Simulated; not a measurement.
EuZnGe: geometry relaxation (part 1 of 2)

- system: EuZnGe (6 atoms in the cell)
- method: DFT PBEsol, scalar-relativistic, plane waves, PAW, spin-polarised

The structure derives from a Materials Project entry. Figures and captions count atoms from 1; the log counts them from 0 in places.

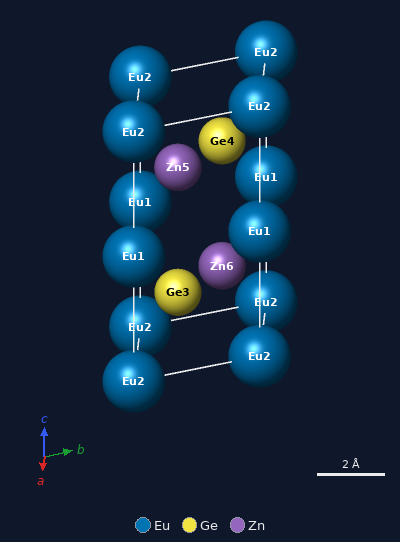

Figure 1. The input geometry (spheres-only view of the cell of the calculation, seen at an oblique angle; atoms are numbered from 1 in the order of the input). An atom can appear more than once, as a periodic image.

## The input
```yaml
crystal:
  lattice:
    - [4.2688477723, 0.0, 0.0]
    - [-2.1344238862, 3.6969306157, 0.0]
    - [0.0, 0.0, 8.1601121044]
  atoms:
    - { symbol: Eu, position: [0.0, 0.0, 0.5], spin: 7.4 }
    - { symbol: Eu, position: [0.0, 0.0, 0.0], spin: 7.4 }
    - { symbol: Ge, position: [0.6666666667, 0.3333333333, 0.25] }
    - { symbol: Ge, position: [0.3333333333, 0.6666666667, 0.75] }
    - { symbol: Zn, position: [0.6666666667, 0.3333333333, 0.75] }
    - { symbol: Zn, position: [0.3333333333, 0.6666666667, 0.25] }
basis:
  ecutwfc: 420
  ecutrho_ratio: 4
kpoints:
  mp_grid: { grid: [8, 8, 4] }
hamiltonian:
  xc: pbesol
scf:
  occupations: { method: gaussian, width: 0.05 }
output:
  forces: true
  stress: true
  eigenvalues: true
  populations: true
magnetization:
  spin_polarized: true
relax:
  f_tol: 0.01
  max_steps: 30
  cell: { stress_tol: 0.04 }
```

Launched with:
```bash
dft run input.yaml --threads 4 --pin off --max-ram 7168MiB --backend cpu --events-out ev --progress --plain --runs-dir out
```

## Output
```
Warning: where an SCF of this run starts from atoms to list the orders of its open shells, Eu (sites 0, 1, from 0) starts with 6.32 μB on its 4f shell and 0.68 μB on its 5d shell, in the place of the 7.40 μB that the deck gives it: its open shells can hold no more by Hund's first rule. To start from spheres of the given moment, type scf.initial_density.shell_occupations: []
Eu: projections on atomic orbitals take those of the free atom [Kr 4d10] 4f7 5s2 5p6 5d0 6s2, of charge +0.00 (hamiltonian.pseudopotentials.projection_atoms); the dataset's partial waves leave at most 1.0e-3 of an orbital's norm unspanned inside its sphere
Engine: dft, aarch64-unknown-linux-gnu
Pseudopotentials: kind: paw
Pseudopotential: Eu, paw, valence charge 17, recommended cutoff 420 eV (normal), Eu.paw
Pseudopotential: Ge, paw, valence charge 14, recommended cutoff 420 eV (normal), Ge.paw
Pseudopotential: Zn, paw, valence charge 12, recommended cutoff 420 eV (normal), Zn.paw
Functional definition: PBEsol
  exchange = pbesol_x
  correlation = pbesol_c
Crystal: 6 atoms, lattice volume = 128.780 Å³
Basis set: ecut = 420 eV, 2541 PW (Γ), exchange–correlation on 60×60×120 points (8 copies of the dense FFT grid, shifted against one another)
Bands: 61, of which v1, the nominal top of the filled ones, is band 43 counted from 1 (42 counted from 0)
Symmetry: 24 space group operations
Space group: P63/mmc (ITA 194), of the structure as read, at distance tolerance 5.0e-5 Å
Magnetic group: BNS 194.263 (UNI 1493), of the structure as read, at distance tolerance 5.0e-5 Å
k-points: 30 of 256
Non-local potential: Eu, projectors of the file, l = 0: 3, l = 1: 2, l = 2: 2, l = 3: 3
Non-local potential: Ge, projectors of the file, l = 0: 2, l = 1: 2, l = 2: 3, l = 3: 1
Non-local potential: Zn, projectors of the file, l = 0: 2, l = 1: 2, l = 2: 3, l = 3: 1
PAW form: soft (Blöchl's): semilocal exchange-correlation on the pseudo side does not see the compensation charge
PAW frozen core: Eu, regenerated for the run's functional, and the local potential with it (the file was generated under x = pbe(κ = 0.804, μ = 0.2195149727645171), c = pbe(β = 0.06672455060314922))
PAW frozen core: Ge, regenerated for the run's functional, and the local potential with it (the file was generated under x = pbe(κ = 0.804, μ = 0.2195149727645171), c = pbe(β = 0.06672455060314922))
PAW frozen core: Zn, regenerated for the run's functional, and the local potential with it (the file was generated under x = pbe(κ = 0.804, μ = 0.2195149727645171), c = pbe(β = 0.06672455060314922))
PAW one-centre angular grid: Eu, 590 points (default); XC on 64 Gauss nodes
PAW one-centre angular grid: Ge, 590 points (default); XC on 64 Gauss nodes
PAW one-centre angular grid: Zn, 590 points (default); XC on 64 Gauss nodes
Initial density: superposition of atomic densities (chi_scale 0.1, normalization cell)
Starting moments: Σ|m| = 14.8 μB on 2 of 6 sites
Initial wavefunctions: pseudopotential atomic-orbital guess
Functional: x = pbesol(κ = 0.804, μ = 0.12345679012345678), c = pbesol(β = 0.046)
SCF iter   1: F=—  HF=-32401.177732 eV  |F-HF|=—  |Δ(HF+E_count)|=         —  Δρ=3.78e-2 (↑3.78e-2 ↓3.09e-2)  dr2=3.78e0  dr2_m=5.46e-1  M=13.901 μB ∫|m|=14.067 μB  β_m=0.30  ethr=3.10e-3  ⟨swp⟩=6.0  Hψ=14436  notcnv=0  defer=4
Mixer restart at iter 1: flushing history
preconditioner: auto → Kerker (q_TF=auto, 2.551 Å⁻¹)  [metal: Δε(μ)=0.008 eV  Ē_g=14.600 eV  σ=0.050 eV  W_gap=0.09  n_scr=36 (ndim 8)  ℏωp=29.6 eV  f_vac=0.000  D(μ)=8.94/eV (n_scr^D=110)]
spin=Collinear: Kerker preconditioning applied to the charge; magnetization (m = ρ↑ − ρ↓) channel mixes plain (no charge-response kernel on spin).
SCF iter   2: F=—  HF=-32400.942978 eV  |F-HF|=—  |Δ(HF+E_count)|=   2.35e-1  Δρ=2.07e-2 (↑2.07e-2 ↓1.63e-2)  dr2=1.03e0  dr2_m=2.40e-1  M=13.876 μB ∫|m|=14.062 μB  β_m=0.40  ethr=3.10e-3  ⟨swp⟩=2.5  Hψ=6564  notcnv=0  defer=306
SCF iter   3: F=—  HF=-32401.106588 eV  |F-HF|=—  |Δ(HF+E_count)|=   1.64e-1  Δρ=1.31e-2 (↑1.31e-2 ↓9.43e-3)  dr2=4.89e-1  dr2_m=7.45e-2  M=13.920 μB ∫|m|=14.131 μB  β_m=0.52  ethr=1.20e-3  ⟨swp⟩=3.0  Hψ=5756  notcnv=0  defer=305
SCF iter   4: F=—  HF=-32401.296207 eV  |F-HF|=—  |Δ(HF+E_count)|=   1.90e-1  Δρ=6.37e-3 (↑6.37e-3 ↓2.74e-3)  dr2=8.76e-2  dr2_m=7.94e-3  M=13.982 μB ∫|m|=14.239 μB  β_m=0.75  ethr=5.68e-4  ⟨swp⟩=3.2  Hψ=6986  notcnv=0  defer=305
SCF iter   5: F=—  HF=-32401.376478 eV  |F-HF|=—  |Δ(HF+E_count)|=   8.03e-2  Δρ=3.10e-3 (↑3.10e-3 ↓1.61e-3)  dr2=3.32e-2  dr2_m=1.23e-3  M=14.006 μB ∫|m|=14.266 μB  β_m=0.87  ethr=1.02e-4  ⟨swp⟩=3.2  Hψ=7495  notcnv=0  defer=292
SCF iter   6: F=—  HF=-32401.402793 eV  |F-HF|=—  |Δ(HF+E_count)|=   2.63e-2  Δρ=1.56e-3 (↑1.56e-3 ↓6.57e-4)  dr2=7.57e-3  dr2_m=4.99e-4  M=14.022 μB ∫|m|=14.283 μB  β_m=0.94  ethr=3.86e-5  ⟨swp⟩=2.8  Hψ=7367  notcnv=0  defer=292
SCF iter   7: F=—  HF=-32401.403517 eV  |F-HF|=—  |Δ(HF+E_count)|=   7.24e-4  Δρ=6.13e-4 (↑6.13e-4 ↓5.54e-4)  dr2=1.08e-3  dr2_m=2.31e-5  M=14.022 μB ∫|m|=14.280 μB  β_m=0.82  ethr=8.80e-6  ⟨swp⟩=2.2  Hψ=7317  notcnv=0  defer=293
SCF iter   8: F=—  HF=-32401.402836 eV  |F-HF|=—  |Δ(HF+E_count)|=   6.80e-4  Δρ=2.60e-4 (↑2.60e-4 ↓1.89e-4)  dr2=1.75e-4  dr2_m=1.42e-5  M=14.021 μB ∫|m|=14.278 μB  β_m=0.86  ethr=1.25e-6  ⟨swp⟩=2.0  Hψ=6179  notcnv=0  defer=293
SCF iter   9: F=—  HF=-32401.402868 eV  |F-HF|=—  |Δ(HF+E_count)|=   3.20e-5  Δρ=1.02e-4 (↑1.02e-4 ↓7.91e-5)  dr2=2.15e-5  dr2_m=1.23e-6  M=14.021 μB ∫|m|=14.277 μB  β_m=0.93  ethr=2.04e-7  ⟨swp⟩=2.0  Hψ=6116  notcnv=0  defer=293
SCF iter  10: F=—  HF=-32401.408833 eV  |F-HF|=—  |Δ(HF+E_count)|=   5.96e-3  Δρ=5.54e-5 (↑5.54e-5 ↓1.74e-5)  dr2=5.04e-6  dr2_m=7.56e-7  M=14.021 μB ∫|m|=14.277 μB  β_m=0.97  ethr=2.50e-8  ⟨swp⟩=2.0  Hψ=5962  notcnv=0  defer=293
SCF iter  11: F=—  HF=-32401.408838 eV  |F-HF|=—  |Δ(HF+E_count)|=   5.33e-6  Δρ=1.60e-5 (↑1.60e-5 ↓1.40e-5)  dr2=6.67e-7  dr2_m=1.11e-8  M=14.021 μB ∫|m|=14.277 μB  β_m=0.81  ethr=5.87e-9  ⟨swp⟩=2.0  Hψ=6255  notcnv=0  defer=293
SCF iter  12: F=—  HF=-32401.408838 eV  |F-HF|=—  |Δ(HF+E_count)|=   3.51e-7  Δρ=3.24e-6 (↑3.24e-6 ↓2.82e-6)  dr2=4.60e-8  dr2_m=3.38e-9  M=14.021 μB ∫|m|=14.277 μB  β_m=0.87  ethr=7.76e-10  ⟨swp⟩=2.0  Hψ=5124  notcnv=0  defer=293
SCF iter  13: F=-32401.408838 eV  HF=-32401.408838 eV  |F-HF|=1.18e-8  |Δ(HF+E_count)|=   1.73e-8  Δρ=3.50e-6 (↑3.50e-6 ↓9.93e-7)  dr2=1.68e-8  dr2_m=3.51e-9  M=14.021 μB ∫|m|=14.277 μB  ethr=5.35e-11  ⟨swp⟩=9.6  Hψ=16425  notcnv=0
SCF 1 converged in 13 iterations: F = -32401.408838 eV  dr2 = 1.68e-8
  greatest PAW one-centre occupation: 1.000 electrons in one spin orbital (limit 2), on the Eu atom at site 1 (counted from 0), in its partial waves of l = 0
relax step   1: F+E_penalty+E_count = -32401.40883784 eV  Δ(F+E_penalty+E_count) = +0.000e0 eV  max|allowed force component| = 1.388e-16 eV/Å  Δτ_max = 0.0000 Å  P = -0.007 GPa  Ω = 128.780 Å³  (13 SCF iters, dr2 threshold 1.00e-7 eV, accepted)
Initial density: handed on by an earlier stage of this run
Starting moments: Σ|m| = 14.8 μB on 2 of 6 sites; this step starts from the density that it was given
Initial wavefunctions: pseudopotential atomic-orbital guess (no wavefunctions were taken with the density)
iter 1 solved again at ethr=8.87e-8 eV; its pass at ethr=3.10e-3 eV (dr2=7.63e-5 eV) is discarded
SCF iter   1: F=—  HF=-32401.408837 eV  |F-HF|=—  |Δ(HF+E_count)|=         —  Δρ=9.94e-7 (↑7.18e-7 ↓9.94e-7)  dr2=3.61e-9  dr2_m=2.44e-10  M=14.021 μB ∫|m|=14.277 μB  β_m=0.65  ethr=8.87e-8  ⟨swp⟩=3.5  Hψ=25168  notcnv=0
eigensolver tolerance schedule: the retry pair's looser diagonalisation over-reported the residual by 21126.38 of it (diagonalisation noise at 1.53 of the residual, at the tolerance the schedule requests for it); recorded, not acted on — ethr = c·dr2/N_el stays at c = 1.0e-1
preconditioner: auto → Kerker (q_TF=auto, 2.551 Å⁻¹)  [metal: Δε(μ)=0.018 eV  Ē_g=15.026 eV  σ=0.050 eV  W_gap=0.20  n_scr=36 (ndim 8)  ℏωp=29.6 eV  f_vac=0.000  D(μ)=3.88/eV (n_scr^D=36)]
spin=Collinear: Kerker preconditioning applied to the charge; magnetization (m = ρ↑ − ρ↓) channel mixes plain (no charge-response kernel on spin).
SCF iter   2: F=—  HF=-32401.408838 eV  |F-HF|=—  |Δ(HF+E_count)|=   8.37e-7  Δρ=6.85e-7 (↑4.65e-7 ↓6.85e-7)  dr2=1.83e-9  dr2_m=6.23e-11  M=14.021 μB ∫|m|=14.277 μB  β_m=0.65  ethr=4.20e-12  ⟨swp⟩=3.7  Hψ=9122  notcnv=0
SCF iter   3: F=—  HF=-32401.408838 eV  |F-HF|=—  |Δ(HF+E_count)|=  6.37e-10  Δρ=4.27e-7 (↑4.27e-7 ↓3.52e-7)  dr2=5.27e-10  dr2_m=1.94e-11  M=14.021 μB ∫|m|=14.277 μB  β_m=0.59  ethr=2.13e-12  ⟨swp⟩=2.0  Hψ=4769  notcnv=0
SCF iter   4: F=—  HF=-32401.408838 eV  |F-HF|=—  |Δ(HF+E_count)|=  1.46e-11  Δρ=1.11e-7 (↑1.11e-7 ↓8.73e-8)  dr2=7.23e-11  dr2_m=2.40e-12  M=14.021 μB ∫|m|=14.277 μB  β_m=0.62  ethr=1.00e-12  ⟨swp⟩=2.0  Hψ=5025  notcnv=0
SCF iter   5: F=—  HF=-32401.408838 eV  |F-HF|=—  |Δ(HF+E_count)|=  1.82e-11  Δρ=8.39e-8 (↑7.39e-8 ↓8.39e-8)  dr2=3.09e-11  dr2_m=3.94e-13  M=14.021 μB ∫|m|=14.277 μB  β_m=0.79  ethr=1.00e-12  ⟨swp⟩=1.0  Hψ=3660  notcnv=0
SCF iter   6: F=—  HF=-32401.408838 eV  |F-HF|=—  |Δ(HF+E_count)|=    0.00e0  Δρ=6.92e-8 (↑6.92e-8 ↓2.12e-8)  dr2=1.18e-11  dr2_m=1.27e-12  M=14.021 μB ∫|m|=14.277 μB  β_m=0.64  ethr=1.00e-12  ⟨swp⟩=1.0  Hψ=3660  notcnv=0
SCF iter   7: F=-32401.408838 eV  HF=-32401.408838 eV  |F-HF|=7.28e-12  |Δ(HF+E_count)|=    0.00e0  Δρ=3.76e-8 (↑3.76e-8 ↓1.29e-8)  dr2=1.32e-12  dr2_m=4.56e-13  M=14.021 μB ∫|m|=14.277 μB  ethr=1.00e-12  ⟨swp⟩=3.5  Hψ=12591  notcnv=0
SCF 2 converged in 7 iterations: F = -32401.408838 eV  dr2 = 1.32e-12
relax step   2: F+E_penalty+E_count = -32401.40883786 eV  Δ(F+E_penalty+E_count) = -1.171e-8 eV  max|allowed force component| = 8.943e-17 eV/Å  Δτ_max = 0.0000 Å  P = -0.007 GPa  Ω = 128.780 Å³  stress off target by 1.72e-2 GPa  SCF on the basis re-selected at this cell (its energy is not comparable with the rows above)  (7 SCF iters)
```

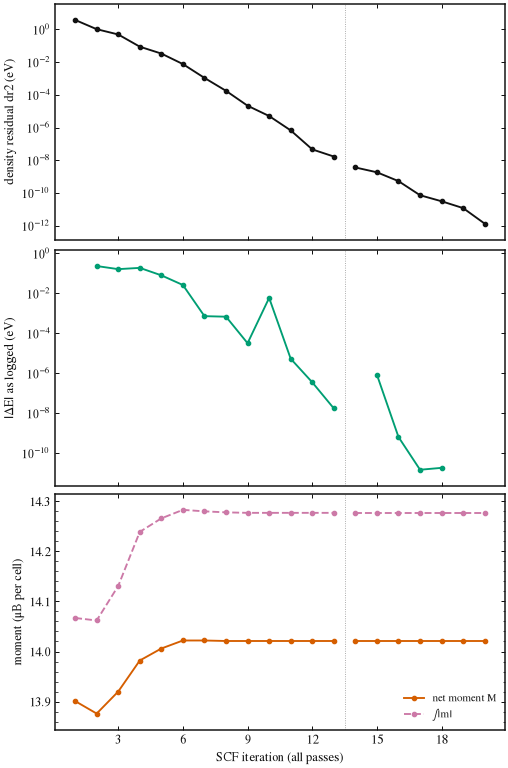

Figure 2. Convergence of the self-consistent field: density residual dr2, size of the energy change and magnetic moment against the SCF iteration. The dotted lines part the SCF passes of the relaxation: geometry steps, rejected trials and re-solves on a re-selected basis. The passes take 13 and 7 iterations. The net moment goes from 13.9 to 14.0 μB per cell.

```
basis re-selected at this cell: Δ(F+E_penalty+E_count) = -1.171e-8 eV, ΔP = -0.000 GPa vs the last step (what re-selecting the basis moved, of the pressure what is left beyond the Pulay correction that the steps carried, after the strain that the cell walked since its last selection, with what the two solves' SCF thresholds leave and, on support functions, any second-order correction that the steps lacked; it is no measure of the basis error at this ecutwfc). This SCF's stress stands 1.72e-2 GPa from its target on what of the cell is left free (relax.cell.stress_tol is 4.00e-2 GPa) and its largest allowed force component is 8.94e-17 eV/Å (relax.f_tol is 1.00e-2 eV/Å): within both
SCF converged after 7 iterations
Magnetization: 14.0209 μB (50.0105 up, 35.9895 down)
Absolute magnetization: 14.2840 μB (∫|ρ↑−ρ↓|, with the PAW one-centre terms)
Spin contamination: 0.0780 ħ² per cell (⟨S²⟩ above its minimum at these occupations)
```

Run time: the PBEsol cell relaxation behind this (6 atoms in its input) took 28 s on 4 threads of Arm Neoverse V2, with a peak memory of 0.79 GiB. The host was shared with other jobs. The program was a development build.
